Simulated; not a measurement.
## Electronic structure of MnS (slab) in real space

Input

```
crystal:
  lattice:
    - [3.6028533902, 0.0, 0.0]
    - [0.0, 3.6028533902, 0.0]
    - [0.0, 0.0, 20.0952041277]
  atoms:
    - { symbol: Mn, position: [0.5, 0.5, 0.3732233797], spin: 4.42 }
    - { symbol: S, position: [0.0, 0.0, 0.3732233797], spin: 0.14 }
    - { symbol: Mn, position: [0.0, 0.0, 0.5], spin: 4.42 }
    - { symbol: S, position: [0.5, 0.5, 0.5], spin: 0.14 }
    - { symbol: Mn, position: [0.5, 0.5, 0.6267766203], spin: 4.42 }
    - { symbol: S, position: [0.0, 0.0, 0.6267766203], spin: 0.14 }
basis:
  ecutwfc: 420
kpoints:
  mp_grid: { grid: [10, 10, 1] }
hamiltonian:
  xc: pbe
scf:
  occupations: { method: gaussian, width: 0.1 }
output:
  forces: true
  eigenvalues: true
  populations: true
  write_density: true
  write_potential: true
  elf: true
  volumetric_format: npy
magnetization:
  spin_polarized: true
relax:
  adjacent_minimum: "off"
  f_tol: 0.02
  max_steps: 60
efield:
  axis: 3
  dipole_correction: true
checkpoint:
  read: start.run
  write: ck
  compress: false
  write_wavefunctions: false
  write_every: 100000
```

Launched as:

```sh
dft run input.yaml --threads 1 --pin off --max-ram 2560MiB --backend cpu --events-out ev --progress --plain --runs-dir out
```

The fields are those of the relaxed geometry.

The program warned that this state isn't the lowest known; spin-polarised.

Computed with DFT PBE, scalar-relativistic, plane waves, PAW.

Core electrons are frozen (PAW), and the valence fields are smoothed inside the atomic spheres.

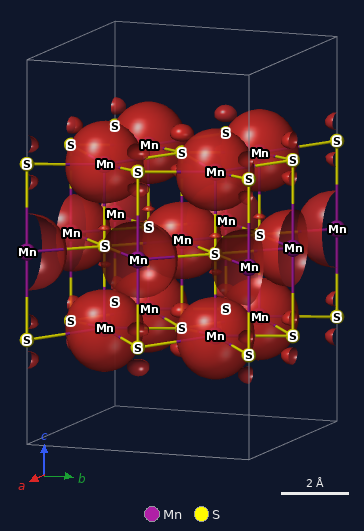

Figure 1. Isosurfaces of the spin density (up minus down) at +0.06 (red) and −0.06 e/Å³ (blue), seen slightly off an axis. Sticks mark near contacts.

Which atoms carry the moments, and with what signs?

The largest spin moments sit on Mn: +4.1 μB (×3) in one cell of 6 atoms, with smaller moments on S (up to +0.16 μB): parallel moments (a ferromagnetic arrangement) in this solution. The cell of the calculation (6 atoms) carries 14.1 μB of net spin moment. Only one sign reaches the isovalue.

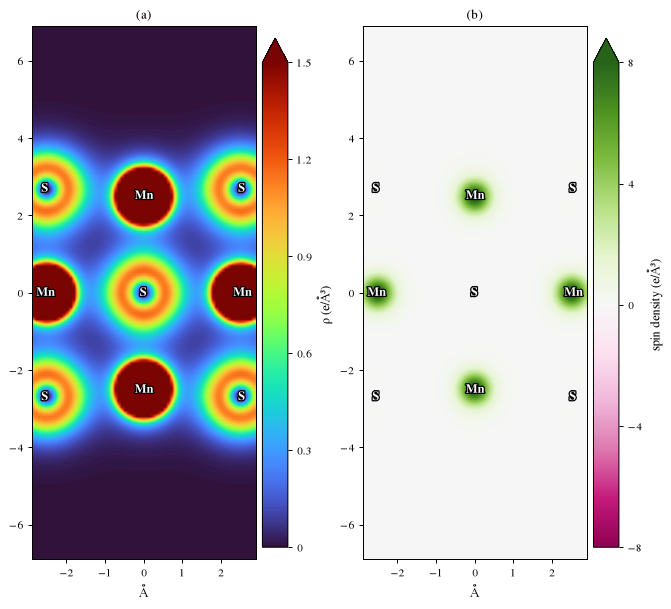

Figure 2. (a) valence charge density (pseudo); (b) magnetisation density (up minus down) on the (110) plane of the calculation cell, a cut from vacuum to vacuum.

What do the fields say about this system?

- The section cuts through Mn and S sites.
- Mn–S (2.51 Å): ρ is about 0.37 e/Å³ halfway.
- Mn–S (2.55 Å): ρ at the midpoint is about 0.34 e/Å³.
- Mn–S (2.70 Å): ρ at the midpoint is about 0.28 e/Å³.
- The density dies away to nearly zero in the vacuum.

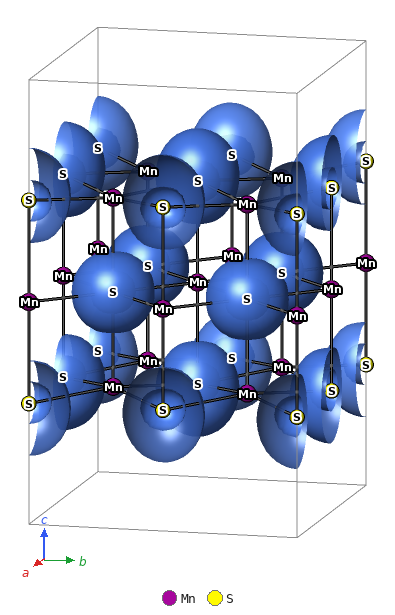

Figure 3. Isosurface of the ELF at 0.75 (blue), seen slightly off an axis. Only the valence region is drawn (cores and ρ < 0.01 e/Å³ removed). Sticks mark near contacts.

Where are the electrons localised?

The surface consists of three regions wrapped around S (the valence shell of each), counted in one cell of 6 atoms. Counts are for one cell; the picture repeats the cell along the surface. Along the contacts the grid gives the following. Mn–S (2.51 Å): the ELF peaks at about 0.85 in the valence shell of S, 0.8 Å from its nucleus, and is about 0.40 at the midpoint. Mn–S (2.55 Å): the ELF peaks at about 0.85 in the valence shell of S, 0.8 Å from its nucleus, and is about 0.45 at the midpoint.

Does the calculation make it a metal, or give it a gap?

It is metallic or semimetallic at this level of theory: no gap opens.

Cost: the PBE relaxation behind this (6 atoms in its input) took 4.6 min of wall time on one thread of Intel Xeon at 2.7 GHz, with a peak memory of 0.72 GiB. The host was shared, and the program was a development build.
